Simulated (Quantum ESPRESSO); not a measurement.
# Run report: Cu, single-point calculation

System: Cu (Fm-3m, 1 atom in the cell).
Method: Kohn-Sham DFT of a periodic cell, r2SCAN with rVV10, SG15 PBE 1.2, no spin polarisation (Quantum ESPRESSO 7.5).

The structure derives from an entry of the Crystallography Open Database.

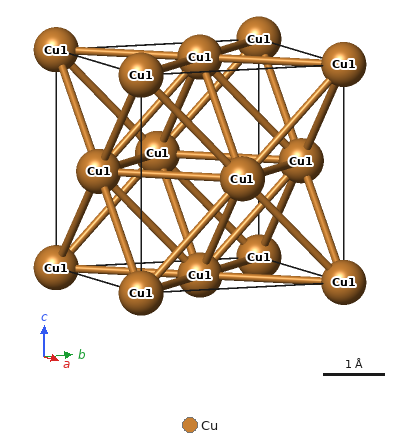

The structure as given in the input (ball-and-stick view of the cell 4 times as large as that of the calculation, set on its symmetry axes, seen slightly off an axis; atoms are numbered from 1 in the order of the input). Near neighbours in the crystal (not all of them lie inside the picture): Cu has 12 Cu at 2.56 Å.

The input:
```
&CONTROL
  calculation = 'scf'
  prefix = 'pwscf'
  outdir = './tmp'
  pseudo_dir = './pseudo'
  tprnfor = .true.
  tstress = .true.
  disk_io = 'nowf'
/
&SYSTEM
  ibrav = 0
  nat = 1
  ntyp = 1
  ecutwfc = 88
  nbnd = 16
  input_dft = 'XC-000I-000I-000I-000I-497L-498L-vv10'
  occupations = 'smearing'
  smearing = 'fd'
  degauss = 0.00367493
  nosym = .true.
  nr1 = 32
  nr2 = 32
  nr3 = 32
/
&ELECTRONS
  conv_thr = 1d-08
  electron_maxstep = 120
  mixing_beta = 0.5
/
ATOMIC_SPECIES
Cu    63.5460 Cu_ONCV_PBE-1.2.upf
CELL_PARAMETERS angstrom
   0.0000000000    1.8075000000    1.8075000000
   1.8075000000    0.0000000000    1.8075000000
   1.8075000000    1.8075000000    0.0000000000
ATOMIC_POSITIONS crystal
Cu     0.0000000000    0.0000000000    0.0000000000
K_POINTS automatic
10 10 10 0 0 0
```

Run on 2 threads of Arm Neoverse V2, 24 GiB of memory available, shared host.

Run as:
```bash
OMP_NUM_THREADS=1 mpirun -n 2 pw.x -nk 2 -in pw.in > pw.out
```

Log:
```
This program is part of the open-source Quantum ESPRESSO suite
     for quantum simulation of materials; please cite
         "P. Giannozzi et al., J. Phys.:Condens. Matter 21 395502 (2009);
         "P. Giannozzi et al., J. Phys.:Condens. Matter 29 465901 (2017);
         "P. Giannozzi et al., J. Chem. Phys. 152 154105 (2020);
          URL
     in publications or presentations arising from this work. More details at

     IMPORTANT: XC functional enforced from input :
     Exchange-correlation= XC-000I-000I-000I-000I-497L-498L-VV10
                           (   0   0   0   0  26 497 498)
     Any further DFT definition will be discarded
     Please, verify this is what you really want

     K-points division:     npool     =       2
     Subspace diagonalization in iterative solution of the eigenvalue problem:
     a serial algorithm will be used

     G-vector sticks info
     --------------------
     sticks:   dense  smooth     PW     G-vecs:    dense   smooth      PW
     Sum         571     571    187                 8873     8873    1687

     Using Slab Decomposition

     bravais-lattice index     =            0
     lattice parameter (alat)  =       4.8305  a.u.
     unit-cell volume          =      79.7006 (a.u.)^3
     number of atoms/cell      =            1
     number of atomic types    =            1
     number of electrons       =        19.00
     number of Kohn-Sham states=           16
     kinetic-energy cutoff     =      88.0000  Ry
     charge density cutoff     =     352.0000  Ry
     scf convergence threshold =      1.0E-08
     mixing beta               =       0.5000
     number of iterations used =            8  plain     mixing
     Exchange-correlation= XC-000I-000I-000I-000I-497L-498L-VV10
                           (   0   0   0   0  26 497 498)

     celldm(1)=   4.830501  celldm(2)=   0.000000  celldm(3)=   0.000000
     celldm(4)=   0.000000  celldm(5)=   0.000000  celldm(6)=   0.000000

     crystal axes: (cart. coord. in units of alat)
               a(1) = (   0.000000   0.707107   0.707107 )
               a(2) = (   0.707107   0.000000   0.707107 )
               a(3) = (   0.707107   0.707107   0.000000 )

     reciprocal axes: (cart. coord. in units 2 pi/alat)
               b(1) = ( -0.707107  0.707107  0.707107 )
               b(2) = (  0.707107 -0.707107  0.707107 )
               b(3) = (  0.707107  0.707107 -0.707107 )

     PseudoPot. # 1 for Cu read from file:
     Cu_ONCV_PBE-1.2.upf
     Pseudo is Norm-conserving, Zval = 19.0
     Generated using ONCVPSP code by D. R. Hamann
     Using radial grid of  602 points,  6 beta functions with:
                l(1) =   0
                l(2) =   0
                l(3) =   1
                l(4) =   1
                l(5) =   2
                l(6) =   2

     atomic species   valence    mass     pseudopotential
     Cu               19.00    63.54600     Cu( 1.00)

     No symmetry found

   Cartesian axes

     site n.     atom                  positions (alat units)
         1        Cu     tau(   1) = (   0.0000000   0.0000000   0.0000000  )

     number of k points=   504  Fermi-Dirac smearing, width (Ry)=  0.0037

     Number of k-points >= 100: set verbosity='high' to print them.

     Dense  grid:     8873 G-vectors     FFT dimensions: (  32,  32,  32)

     WARNING: libxc functional with ID  497 depends
      on external parameters: check the user_guide of
      QE if you need to modify them or to check their
      default values.

     WARNING: libxc functional with ID  498 depends
      on external parameters: check the user_guide of
      QE if you need to modify them or to check their
      default values.

     Initial potential from superposition of free atoms

     starting charge      18.9734, renormalised to      19.0000

Carrying out rVV10 run using the following parameters:
Nqs =      20    Nr_points =    1024   r_max =   100.000
b_value = 15.70000    beta =  0.00229
     q_mesh =  0.00010000  0.00030000  0.00058939  0.00100810
               0.00161396  0.00249058  0.00375900  0.00559430
               0.00824984  0.01209221  0.01765183  0.02569619
               0.03733578  0.05417739  0.07854596  0.11380545
               0.16482331  0.23864234  0.34545298  0.50000000

Gradients computed in Reciprocal space

     Starting wfcs are random

     Self-consistent Calculation

     iteration #  1     ecut=    88.00 Ry     beta= 0.50
     Davidson diagonalization with overlap
     ethr =  1.00E-02,  avg # of iterations =  8.6

     total energy              =    -365.18878389 Ry
     estimated scf accuracy    <     200.67496533 Ry

     iteration #  2     ecut=    88.00 Ry     beta= 0.50
     Davidson diagonalization with overlap
     ethr =  1.00E-02,  avg # of iterations =  1.0

     total energy              =    -365.21444703 Ry
     estimated scf accuracy    <      51.09867917 Ry

     iteration #  3     ecut=    88.00 Ry     beta= 0.50
     Davidson diagonalization with overlap
     ethr =  1.00E-02,  avg # of iterations =  1.0

     total energy              =    -365.21704162 Ry
     estimated scf accuracy    <       0.15212276 Ry

     iteration #  4     ecut=    88.00 Ry     beta= 0.50
     Davidson diagonalization with overlap
     ethr =  8.01E-04,  avg # of iterations =  1.0

     total energy              =    -365.21734604 Ry
     estimated scf accuracy    <       0.03360833 Ry

     iteration #  5     ecut=    88.00 Ry     beta= 0.50
     Davidson diagonalization with overlap
     ethr =  1.77E-04,  avg # of iterations =  1.2

     total energy              =    -365.21744715 Ry
     estimated scf accuracy    <       0.00020177 Ry

     iteration #  6     ecut=    88.00 Ry     beta= 0.50
     Davidson diagonalization with overlap
     ethr =  1.06E-06,  avg # of iterations =  2.4

     total energy              =    -365.21745137 Ry
     estimated scf accuracy    <       0.00004283 Ry

     iteration #  7     ecut=    88.00 Ry     beta= 0.50
     Davidson diagonalization with overlap
     ethr =  2.25E-07,  avg # of iterations =  1.0

     total energy              =    -365.21745177 Ry
     estimated scf accuracy    <       0.00000375 Ry

     iteration #  8     ecut=    88.00 Ry     beta= 0.50
     Davidson diagonalization with overlap
     ethr =  1.97E-08,  avg # of iterations =  1.0

     total energy              =    -365.21745184 Ry
     estimated scf accuracy    <       0.00000034 Ry

     iteration #  9     ecut=    88.00 Ry     beta= 0.50
     Davidson diagonalization with overlap
     ethr =  1.77E-09,  avg # of iterations =  1.0

     total energy              =    -365.21745184 Ry
     estimated scf accuracy    <       0.00000010 Ry

     iteration # 10     ecut=    88.00 Ry     beta= 0.50
     Davidson diagonalization with overlap
     ethr =  5.09E-10,  avg # of iterations =  1.0

     End of self-consistent calculation

     Number of k-points >= 100: set verbosity='high' to print the bands.

     the Fermi energy is    17.2302 ev

!    total energy              =    -365.21745184 Ry
     estimated scf accuracy    <          5.2E-09 Ry
     smearing contrib. (-TS)   =      -0.00030219 Ry
     internal energy E=F+TS    =    -365.21714965 Ry

     The total energy is F=E-TS. E is the sum of the following terms:
     one-electron contribution =    -196.70549598 Ry
     hartree contribution      =     108.72675188 Ry
     xc contribution           =     -34.95352770 Ry
     ewald contribution        =    -242.28487785 Ry

     convergence has been achieved in  10 iterations

     Forces acting on atoms (cartesian axes, Ry/au):

     atom    1 type  1   force =     0.00000000    0.00000000    0.00000000

     Total force =     0.000000     Total SCF correction =     0.000000

     Computing stress (Cartesian axis) and pressure

          total   stress  (Ry/bohr**3)                   (kbar)     P=      -51.98
  -0.00035334   0.00000000   0.00000000          -51.98        0.00        0.00
   0.00000000  -0.00035334   0.00000000            0.00      -51.98        0.00
   0.00000000   0.00000000  -0.00035334            0.00        0.00      -51.98

=------------------------------------------------------------------------------=
   JOB DONE.
=------------------------------------------------------------------------------=
```

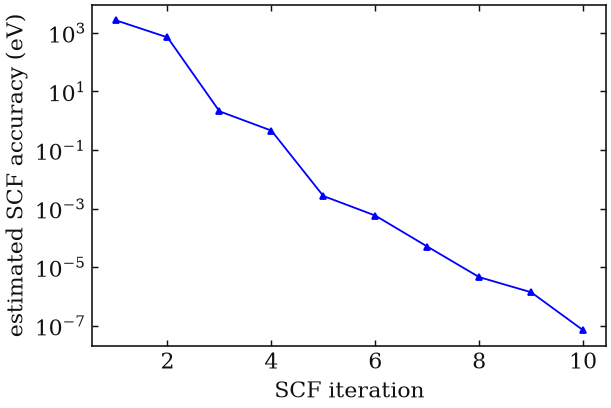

Convergence of the self-consistent field: estimated SCF accuracy against the iteration. The field takes 10 iterations in all.

Summary:

```tsv
quantity	value
outcome	converged
space group (tolerance 0.01 Å)	Fm-3m (225)
electrons treated	19
free energy	−4969.0366 eV
Fermi energy	17.230 eV
gap on the k-point mesh	none (metallic)
pressure	−5.20 GPa
largest force (length of the vector)	under 0.001 eV/Å
wall time	2.4 min (CPU time 4.7 min)
peak memory	0.3 GiB
```

Notes:

Further notes kept with the run: potentials made for another functional; rVV10 parameter b fitted to another functional. Points of doubt noted for this run: coarse mesh; potentials made for another functional; rvv10 parameter b fitted to another functional. The cell is under a tension of 5.2 GPa at this level, so it is not at its volume of zero pressure.
